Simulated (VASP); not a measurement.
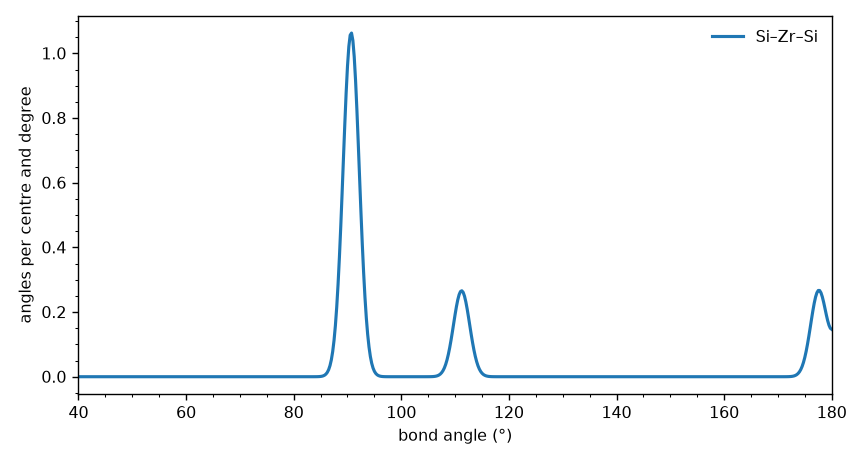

Bond-angle distributions computed from the structure of Zr₃Si; each angle is a Gaussian of σ = 1.5°. Bonds counted: Si–Zr up to 3.49 Å. It is based on a cell listed in the Materials Project, as set up for an electronic-structure calculation.

**Where do the angles cluster?**

Si–Zr–Si: 91° (4 per centre); 111° (1 per centre); 178° (1 per centre)

The structure has space group P6_3/mmc (No. 194); other forms of this composition would give other results.

Cost: the PBE single point behind this (8 atoms in its input) took 88 s of wall time on one MPI rank of Intel Xeon 6975P-C (Granite Rapids). Command: `mpirun -np 1 vasp_std > vasp.out`. The host was shared with other jobs.
